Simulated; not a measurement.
# AlAs: 8 runs along one coordinate

System: AlAs (4 atoms in the cell).
Method: DFT PBEsol, scalar-relativistic, plane waves, PAW, no spin polarisation.

The 8 runs differ only in the geometry, by a strain of the cell at fixed fractional positions. Against run 5, the strain is εxz = η. The structure derives from a Materials Project entry.

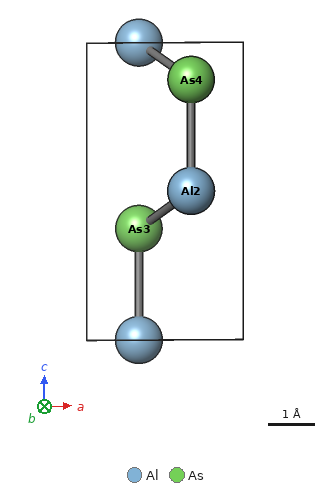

Figure 1. The structure of run 5 (ball-and-stick view of the cell of the calculation, along the b axis; atoms are numbered from 1 in the order of the input).

## Input of run 5
```yaml
crystal:
  lattice:
    - [4.002394052, 0.0, 0.0150089777]
    - [-2.001197026, 3.466174925, -0.0075044888]
    - [0.0246667687, 0.0, 6.577805]
  atoms:
    - { symbol: Al, position: [0.3333333333, 0.6666666667, 0.000683] }
    - { symbol: Al, position: [0.6666666667, 0.3333333333, 0.500683] }
    - { symbol: As, position: [0.3333333333, 0.6666666667, 0.375317] }
    - { symbol: As, position: [0.6666666667, 0.3333333333, 0.875317] }
basis:
  ecutwfc: 420
kpoints:
  mp_grid: { grid: [12, 12, 4] }
hamiltonian:
  xc: pbesol
scf:
  occupations: { method: gaussian, width: 0.05 }
output:
  forces: true
  stress: true
  eigenvalues: true
```

Command:
```bash
dft run input.yaml --threads 1 --pin off --max-ram 2560MiB --backend cpu --events-out ev --progress --plain --runs-dir out
```

Lattice vectors (Å) and fractional positions of run 5:
```
   4.002394    0.000000    0.015009
  -2.001197    3.466175   -0.007504
   0.024667    0.000000    6.577805
Al  0.333333  0.666667  0.000683
Al  0.666667  0.333333  0.500683
As  0.333333  0.666667  0.375317
As  0.666667  0.333333  0.875317
```

Run 4 differs from it as follows:
```diff
-    - [4.002394052, 0.0, 0.0150089777]
-    - [-2.001197026, 3.466174925, -0.0075044888]
-    - [0.0246667687, 0.0, 6.577805]
+    - [4.002394052, 0.0, 0.0100059851]
+    - [-2.001197026, 3.466174925, -0.0050029926]
+    - [0.0164445125, 0.0, 6.577805]
```

## Results, with one run withheld

```csv
run,strain parameter η (%),"free energy per atom, from the lowest run given (meV)",pressure (GPa),gap on the mesh (eV)
1,−1.3750,1.16,0.08,1.65
2,−0.8750,0.28,0.07,1.66
3,−0.2500,0.00,0.07,1.66
4,−0.1250,?,?,?
5,0.0000,0.15,0.07,1.66
6,0.2500,0.44,0.07,1.66
7,0.3750,0.64,0.08,1.65
8,0.5000,0.88,0.08,1.65
```

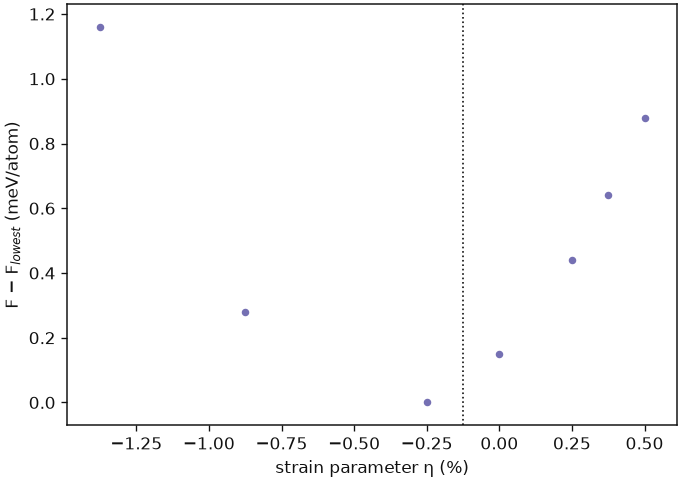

Figure 2. Free energy per atom of the runs given; the dotted line marks run 4.

Fit the runs given and predict run 4.

A cubic polynomial in the coordinate, fitted to the 7 runs given, misses them by under 0.01 meV per atom. With x = η + 0.1964, it reads F = 0.020868 + 0.41473 x + 1.1737 x² + 0.0014597 x³ (meV per atom). At run 4 it gives 0.06 meV per atom, and the run itself gives 0.05. The fit has its minimum at η = −0.3731 %.

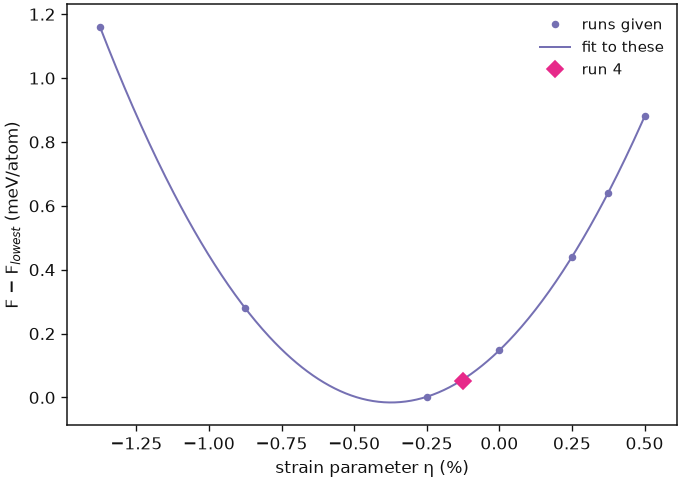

Figure 3. The fit and the withheld run.

## Output, shortened to warnings, some set-up lines, iterations and results (run 4)
```
Basis set: ecut = 420 eV, 1777 PW (Γ), exchange–correlation on 54×54×90 points (8 copies of the dense FFT grid, shifted against one another)
Symmetry: 2 space group operations
k-points: 164 of 576 (time reversal used)
Initial density: superposition of atomic densities (neutral atoms: chi_scale 0, normalization atom), corrected by the library's trained network
[...]
SCF iter   1: F=—  HF=-10676.872467 eV  |F-HF|=—  |Δ(HF+E_count)|=         —  Δρ=2.48e-3  dr2=9.62e-3  ethr=1.77e-3  ⟨swp⟩=6.1  Hψ=17779  notcnv=0
SCF iter   2: F=—  HF=-10676.869797 eV  |F-HF|=—  |Δ(HF+E_count)|=   2.67e-3  Δρ=1.46e-3  dr2=3.19e-3  ethr=2.67e-5  ⟨swp⟩=2.1  Hψ=7872  notcnv=0
SCF iter   3: F=—  HF=-10676.869384 eV  |F-HF|=—  |Δ(HF+E_count)|=   4.13e-4  Δρ=4.00e-4  dr2=2.90e-4  ethr=8.87e-6  ⟨swp⟩=2.0  Hψ=4920  notcnv=0
SCF iter   4: F=—  HF=-10676.869385 eV  |F-HF|=—  |Δ(HF+E_count)|=   1.11e-6  Δρ=1.22e-4  dr2=1.64e-5  ethr=8.06e-7  ⟨swp⟩=2.9  Hψ=6524  notcnv=0
SCF iter   5: F=—  HF=-10676.869390 eV  |F-HF|=—  |Δ(HF+E_count)|=   4.75e-6  Δρ=2.73e-5  dr2=7.50e-7  ethr=4.56e-8  ⟨swp⟩=2.0  Hψ=6560  notcnv=0
SCF iter   6: F=-10676.869390 eV  HF=-10676.869390 eV  |F-HF|=1.27e-7  |Δ(HF+E_count)|=   8.74e-8  Δρ=7.70e-6  dr2=6.82e-8  ethr=2.78e-10  ⟨swp⟩=6.2  Hψ=16497  notcnv=0
SCF 1 converged in 6 iterations: F = -10676.869390 eV  dr2 = 6.82e-8
SCF converged after 6 iterations
Free energy (F): -10676.869390 eV
Harris-Foulkes:  -10676.869390 eV  (|F-HF|=1.27e-7)
Internal energy: -10676.869390 eV  (E = F + TS)
E sigma→0 (E₀):  -10676.869390 eV
Fermi energy:    7.136539 eV
--- Per-component energies (eV) ---
  E_band       = -539.171280
  E_kinetic    = 253.168494
  E_local      = -4244.975272  (includes V_loc(G=0)·N_el)
  E_nonlocal   = -1315.324975
  E_hartree    = 2265.665494
  E_xc         = -235.919787
  E_vxc        = -216.617260  (∫ρ·V_xc dr)
  E_paw        = -4496.485584  (= ΣΔE_a)
  E_vpaw       = 453.244585  (= ΣTr[D̂ρ^β])
  E_aug_tail   = 0.000011  (compensation charges beyond the density's cutoff)
  E_ewald      = -2904.968905
  E_core_change = 1.971135  (= ΣΔE_core)
  E_smearing   = -0.000000  (= −TS)
  E_closure    = -0.000000  (closes the sum)
  Σ components = -10676.869390   (vs F -10676.869390, Δ=0.00e0)
--- Forces (eV/Å), atoms counted from 1 ---
  atom   1  Al    -0.02567825     0.00020055     0.00749528
  atom   2  Al    -0.02567825    -0.00020055     0.00749528
  atom   3  As     0.02567763     0.00026503    -0.00748214
  atom   4  As     0.02567763    -0.00026503    -0.00748214
  max |Σ_I F_I| component: 2.63e-5 eV/Å
--- Stress (GPa, compression-positive) ---
        0.081527      -0.000000      -0.206261
       -0.000000       0.081146      -0.000000
       -0.206261      -0.000000       0.047183
  P = ⅓ Tr σ = 0.0700 GPa (0.700 kbar)
```

Time and hardware: 8 timed runs behind this (PBEsol single point; inputs of 4 atoms) took 20 to 21 s of wall time each (median 21 s), on one thread of Intel Xeon Platinum 8375C (Ice Lake). The hosts were shared, so the times are rough. The program was a development build.
